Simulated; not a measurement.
Zr11S25: geometry relaxation (part 3 of 3)

Continued. System: Zr11S25 (defect cell, 36 atoms in the cell). Method: DFT PBE, scalar-relativistic, plane waves, PAW, no spin polarisation; cutoff 420 eV, 2×2×2 k-mesh, Gaussian smearing of 0.01 eV. The structure derives from a Materials Project entry. It belongs to a series of runs on one base structure; here: S on a Zr site (a), charge +0, atoms relaxed at the host's cell.

Output, continued
```
--- Relaxed structure (12 steps of the walk, 11 accepted, 0 SCFs on fresh bases) ---
  F+E_penalty+E_count = -68623.73783794 eV   max|allowed force component| = 1.199e-2 eV/Å
  atoms:
    - { symbol: S, position: [0.8565877244994802, 0.35701051980572096, 0.8567318318255741] }
    - { symbol: Zr, position: [0.5090051460996718, 1.0094253451193878, 0.5092309848913145] }
    - { symbol: Zr, position: [0.6498321199737405, 0.1655799111248221, 0.15887017363640032] }
    - { symbol: Zr, position: [0.15859156001084926, 0.1502662084728354, 0.6653253048705086] }
    - { symbol: Zr, position: [0.6651508615173343, 0.6590554926395629, 0.6501062581273278] }
    - { symbol: Zr, position: [0.33247090796219597, 0.33830327164396656, 0.3435439640632749] }
    - { symbol: Zr, position: [-0.0006210406732306932, -0.008881205721077262, -0.015886513707241534] }
    - { symbol: Zr, position: [0.8378776809725268, 0.8437484761588079, 0.33263987198667716] }
    - { symbol: Zr, position: [0.490642219756134, 0.48434694179021814, -0.0004014382098653235] }
    - { symbol: Zr, position: [0.3432696323956496, 0.8328936558678893, 0.8380735952344147] }
    - { symbol: Zr, position: [0.9840170426695048, 0.49992425221020775, 0.4909270838206935] }
    - { symbol: Zr, position: [0.17585710904098217, 0.6763019927029073, 0.1760540309496852] }
    - { symbol: S, position: [0.397543281946282, 0.24136950872106816, 0.581965684412221] }
    - { symbol: S, position: [0.07263322750784845, 0.9165956940564333, 0.23211273374401195] }
    - { symbol: S, position: [0.23495495726434876, 0.07145211134677038, 0.902974235428626] }
    - { symbol: S, position: [0.7409400486977766, 0.08218124829637974, 0.39778830828746636] }
    - { symbol: S, position: [0.23197392896793587, 0.5731443817664417, 0.41628065633043515] }
    - { symbol: S, position: [0.902537461789555, 0.25215655030458406, 0.05352621327091506] }
    - { symbol: S, position: [0.5817240021166824, 0.8979894338310297, 0.7411928805267888] }
    - { symbol: S, position: [0.41611862926122306, 0.7323449673772995, 0.07284491270235127] }
    - { symbol: S, position: [0.05342164594284249, 0.40295687767141813, 0.7520012438185876] }
    - { symbol: S, position: [0.9027958141119088, 0.7354558092047145, 0.5712352367859317] }
    - { symbol: S, position: [0.5710558365123977, 0.4032118490680248, 0.23514062208409822] }
    - { symbol: S, position: [0.7517624011477355, 0.5537998301832464, 0.9027379259550816] }
    - { symbol: S, position: [0.757251633921501, 0.4328468954493805, 0.5821850338296745] }
    - { symbol: S, position: [0.4224671392713853, 0.09651688270767092, 0.2735799160774268] }
    - { symbol: S, position: [0.5818701682618196, 0.25754706480895534, 0.9326469674682936] }
    - { symbol: S, position: [0.09514233269960423, 0.262241950305089, 0.42820168650510604] }
    - { symbol: S, position: [0.5960927408288224, 0.7737921343079842, 0.4227509038343904] }
    - { symbol: S, position: [0.25468100267818766, 0.43259531999643364, 0.10573736528987443] }
    - { symbol: S, position: [0.9322930296294418, 0.0824463044269661, 0.7573785931352484] }
    - { symbol: S, position: [0.7617423794147373, 0.9283829446435768, 0.09535604275117876] }
    - { symbol: S, position: [0.42796617459551434, 0.5955729740710909, 0.7619359161952972] }
    - { symbol: S, position: [0.2733373384611408, 0.9229375795478905, 0.5962531077607247] }
    - { symbol: S, position: [0.9321398329931185, 0.6059561065198718, 0.25496244536620316] }
    - { symbol: S, position: [0.1055168351533482, 0.7551660272724274, 0.9323261769513054] }
```

Trajectory as extended XYZ (Å, eV, eV/Å), 3 of the 12 frames kept, from step=1 to step=12
```
36
Lattice="-7.3704 0.0000 -6.7579 3.6852 6.3830 -6.7579 3.6852 -6.3830 -6.7579" Properties=species:S:1:pos:R:3:forces:R:3 step=1 energy=-68622.94571
S    -1.8425   -3.1796  -13.5788    0.0876   0.1303  -0.1757
Zr    1.8426    3.1915  -13.5158    0.0245   0.0509  -0.0255
Zr   -3.6852    0.0000   -6.7579    0.1031   0.1806   0.0462
Zr    1.8426   -3.1915   -6.7579   -0.3590   0.0785  -0.1741
Zr    0.0000    0.0000  -13.5158   -0.1628  -0.2362   0.0553
Zr    0.0000    0.0000   -6.7579   -0.0128   0.0211   0.0072
Zr    0.0000    0.0000    0.0000   -0.0939  -0.1046  -0.0939
Zr   -1.8426    3.1915  -13.5158   -0.0644  -0.0158   0.0145
Zr   -1.8426    3.1915   -6.7579    0.0303  -0.0964  -0.0298
Zr    3.6852    0.0000  -13.5158    0.0308  -0.0455  -0.0488
Zr   -3.6852    0.0000  -13.5158    0.0889   0.1985   0.3594
Zr    1.8426    3.1915   -6.7579   -0.0640  -0.0282   0.0230
S     0.0000   -2.1277   -8.2062   -0.0228   0.0246  -0.0757
S     3.6852    4.2553   -8.2062    0.0478   0.0272  -0.0550
S     1.8426   -5.3191   -8.2062   -0.0853  -0.0268  -0.0725
S    -3.6852   -2.1277   -8.2062   -0.0119   0.0319  -0.0211
S     1.8426    1.0638   -8.2062    0.0077  -0.0301  -0.0438
S    -5.5378    1.1173   -8.2104    0.0608   0.4516   0.4475
S     1.8426    1.0638  -14.9641   -0.0632  -0.0405   0.0093
S     0.0000    4.2553   -8.2062    0.0903   0.0716  -0.0496
S     3.7398   -2.0964   -8.1761    0.5003  -0.6763   0.1002
S    -1.8426    1.0638  -14.9641    0.0837  -0.0128   0.0263
S    -1.8426    1.0638   -8.2062    0.0338  -0.1033  -0.0281
S     0.0448   -2.1805  -15.0537   -0.7450   0.1126   0.8256
S    -1.8747   -1.0998  -12.0224    0.2539  -0.2561  -0.8436
S    -1.8426   -1.0638   -5.3096   -0.0188  -0.0135   0.0037
S     0.0591   -4.2398  -12.0676   -0.7147   0.0405  -0.3419
S     1.8426   -1.0638   -5.3096   -0.0635   0.0309  -0.0105
S     0.0000    2.1277  -12.0675    0.0050  -0.0996  -0.0296
S     0.0000    2.1277   -5.3096    0.0875  -0.0306  -0.0002
S    -3.7144   -4.2256  -12.1589    0.9101   0.1419   0.1957
S    -1.8426    5.3191  -12.0675   -0.0041   0.0202  -0.0156
S     1.8426   -1.0638  -12.0675   -0.0552   0.0800  -0.0427
S     3.6852    2.1277  -12.0675    0.0371   0.0189   0.0243
S    -3.6852    2.1277  -12.0675    0.0406   0.0634   0.0178
S     5.5278   -1.0638  -12.0675    0.0167   0.0409   0.0214
36
Lattice="-7.3704 0.0000 -6.7579 3.6852 6.3830 -6.7579 3.6852 -6.3830 -6.7579" Properties=species:S:1:pos:R:3:forces:R:3 step=7 energy=-68623.51170
S    -1.8566   -3.1935  -13.6965    0.0542   0.0061  -0.1837
Zr    1.8404    3.1932  -13.5941    0.0220   0.0048  -0.0189
Zr   -3.6461    0.0187   -6.6837    0.0548   0.1700   0.0811
Zr    1.8320   -3.2273   -6.7041    0.1157  -0.0994   0.1064
Zr   -0.0299    0.0222  -13.4497   -0.1513  -0.0968   0.0915
Zr    0.0286   -0.0122   -6.7874   -0.0078   0.0073  -0.0236
Zr   -0.0335    0.0153    0.0496   -0.0517   0.1290   0.0907
Zr   -1.8372    3.2217  -13.5518   -0.0140   0.0119  -0.0141
Zr   -1.8331    3.1518   -6.6885   -0.1550  -0.1018   0.0659
Zr    3.6619   -0.0126  -13.5488    0.0171  -0.0001  -0.0338
Zr   -3.6477    0.0308  -13.4445    0.1169  -0.0766   0.0921
Zr    1.8435    3.1920   -6.8379   -0.0011   0.0038  -0.0131
S     0.0499   -2.1403   -8.2335   -0.0253  -0.0002  -0.0040
S     3.6966    4.3034   -8.2373   -0.0009  -0.0114   0.0002
S     1.8356   -5.3194   -8.2039   -0.0197  -0.0198  -0.0140
S    -3.6886   -2.0747   -8.2310   -0.0017   0.0039   0.0040
S     1.8837    1.0317   -8.2307    0.0084   0.0079   0.0044
S    -5.5228    1.2645   -8.1099   -0.0037  -0.0104  -0.0946
S     1.8066    1.0344  -14.9889   -0.0278  -0.0078   0.0193
S    -0.0465    4.2371   -8.2314    0.0177   0.0054   0.0014
S     3.8603   -2.2251   -8.1054    0.0068   0.0098  -0.1302
S    -1.8431    1.0750  -14.9549    0.0357  -0.0312   0.0046
S    -1.8325    1.0630   -8.1946   -0.0044  -0.0261   0.0118
S    -0.1658   -2.2332  -14.8617    0.0069   0.0879  -0.0693
S    -1.8487   -1.1244  -12.1219    0.0664   0.1802  -0.0119
S    -1.8061   -1.0871   -5.3213   -0.0119  -0.0261  -0.0239
S    -0.0439   -4.2253  -12.1286    0.1042  -0.0906   0.0685
S     1.8406   -1.0610   -5.3067   -0.0153  -0.0015  -0.0164
S     0.0089    2.1735  -12.0810    0.0116  -0.0343  -0.0324
S     0.0423    2.1145   -5.3214    0.0350   0.0079  -0.0171
S    -3.6262   -4.2211  -12.1549   -0.1275  -0.0746   0.1249
S    -1.8459    5.3126  -12.0676    0.0008   0.0015  -0.0091
S     1.8566   -1.0590  -12.0614   -0.0320   0.0292  -0.0189
S     3.6536    2.1152  -12.0849   -0.0173   0.0101  -0.0126
S    -3.6868    2.1674  -12.0830   -0.0174   0.0432  -0.0095
S     5.5020   -1.0855  -12.0890    0.0114  -0.0113  -0.0131
36
Lattice="-7.3704 0.0000 -6.7579 3.6852 6.3830 -6.7579 3.6852 -6.3830 -6.7579" Properties=species:S:1:pos:R:3:forces:R:3 step=12 energy=-68623.73784
S    -1.8405   -3.1897  -13.9911    0.0006  -0.0008   0.0018
Zr    1.8450    3.1927  -13.7027   -0.0011  -0.0003  -0.0004
Zr   -3.5939    0.0428   -6.5841   -0.0050  -0.0120  -0.0076
Zr    1.8367   -3.2876   -6.5834   -0.0078   0.0083  -0.0100
Zr   -0.0779    0.0571  -13.3422    0.0115   0.0044  -0.0100
Zr    0.0623   -0.0335   -6.8547    0.0009  -0.0036   0.0022
Zr   -0.0867    0.0447    0.1716    0.0060  -0.0092  -0.0069
Zr   -1.8403    3.2624  -13.6122    0.0038   0.0029   0.0006
Zr   -1.8328    3.0941   -6.5862    0.0042   0.0085  -0.0064
Zr    3.6278   -0.0331  -13.6120   -0.0057   0.0010   0.0010
Zr   -3.6011    0.0574  -13.3460   -0.0071   0.0003  -0.0048
Zr    1.8450    3.1931   -6.9486    0.0006   0.0016   0.0035
S     0.1041   -2.1740   -8.2506   -0.0003   0.0044  -0.0001
S     3.6979    4.3690   -8.2537    0.0026  -0.0029   0.0025
S     1.8592   -5.3076   -8.1729   -0.0012  -0.0025   0.0012
S    -3.6922   -2.0145   -8.2508   -0.0027  -0.0027   0.0011
S     1.9365    1.0013   -8.2541   -0.0047  -0.0038   0.0002
S    -5.5256    1.2679   -8.1650    0.0015   0.0057  -0.0009
S     1.7532    1.0008  -15.0087    0.0042   0.0000   0.0010
S    -0.0997    4.2096   -8.2535    0.0005   0.0049   0.0018
S     3.8625   -2.2279   -8.1661    0.0063  -0.0032   0.0019
S    -1.8386    1.0482  -14.9315   -0.0015   0.0024  -0.0003
S    -1.8565    1.0728   -8.1731    0.0057   0.0000   0.0000
S    -0.1732   -2.2273  -14.9235   -0.0048  -0.0037   0.0007
S    -1.8407   -0.9532  -11.9769   -0.0045  -0.0019   0.0117
S    -1.7499   -1.1302   -5.3561    0.0019  -0.0001  -0.0033
S     0.0975   -4.3091  -11.9754   -0.0003   0.0060   0.0102
S     1.8432   -1.0593   -5.3089   -0.0031   0.0023   0.0024
S     0.0161    2.2407  -12.1145   -0.0008   0.0027  -0.0005
S     0.1068    2.0863   -5.3591    0.0019  -0.0035  -0.0011
S    -3.7765   -4.3081  -11.9758    0.0003  -0.0021   0.0093
S    -1.8417    5.3172  -12.0661    0.0007  -0.0019   0.0009
S     1.8484   -1.0619  -12.0661    0.0021   0.0008   0.0009
S     3.5839    2.0852  -12.1137   -0.0011  -0.0031  -0.0024
S    -3.6976    2.2404  -12.1173   -0.0003   0.0034  -0.0011
S     5.4411   -1.1308  -12.1170   -0.0030  -0.0024   0.0007
```

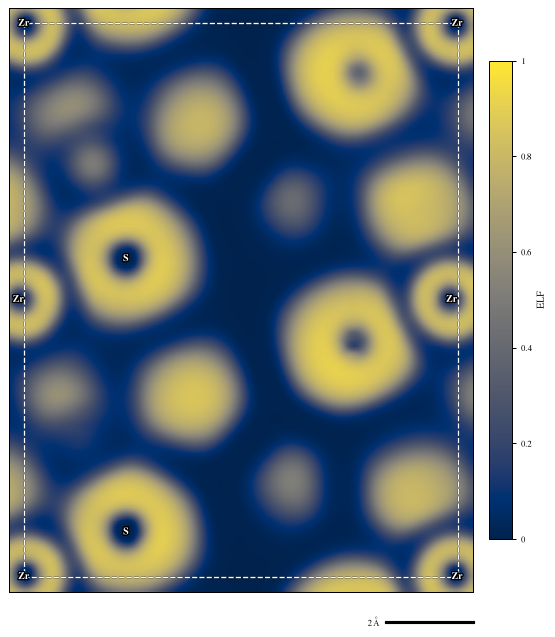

*ELF on the (110) plane of the calculation cell.*

Zr–S (2.57 Å): the ELF is about 0.40 at the midpoint. Zr–S (2.65 Å): the ELF is about 0.35 at the midpoint. The strong features right at Zr lie inside the PAW spheres (semicore, d or f shells) and say nothing about bonding. The fields are those of the smooth PAW valence density.

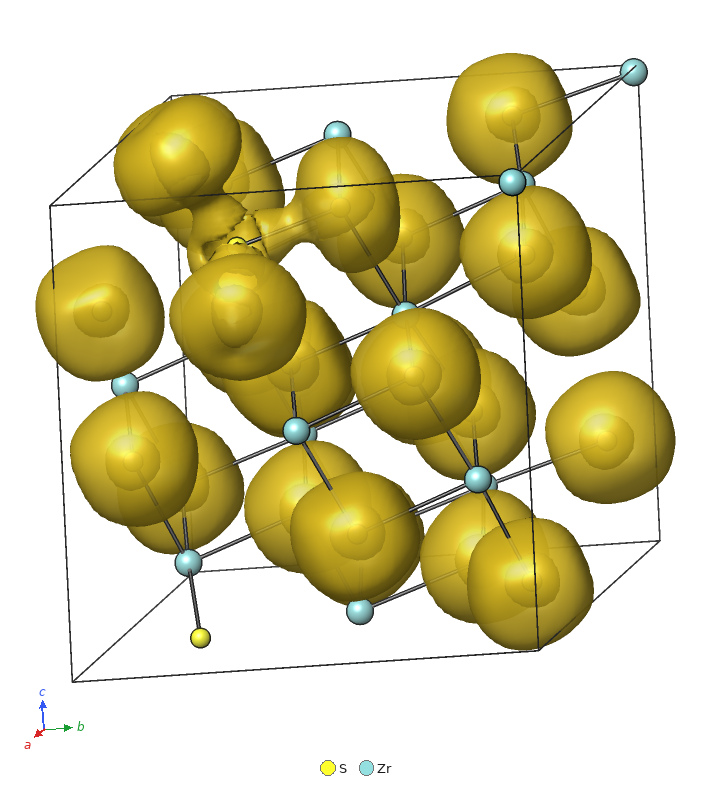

*Isosurface of the ELF at 0.7 (yellow), seen slightly off an axis. Only the valence region is drawn (cores and ρ < 0.01 e/Å³ removed). Sticks mark near contacts. The outline is the calculation cell.*

Values along some short contacts: Zr–S (2.45 Å): the ELF is about 0.40 at the midpoint.

Summary

| quantity | value |
| --- | --- |
| outcome | converged |
| electrons treated | 282 |
| free energy | −68623.7378 eV |
| Fermi energy | 5.424 eV |
| gap on the k-point mesh | 1.39 eV |
| final volume | 953.78 Å³ |
| largest force (length of the vector) at the end | 0.016 eV/Å |
| wall time | 11 min (CPU time 41 min) |
| peak memory | 3.1 GiB |

Hardware used: 4 threads of Intel Xeon at 2.5 GHz (Skylake/Cascade Lake). The machine was shared, and the program was a development build.
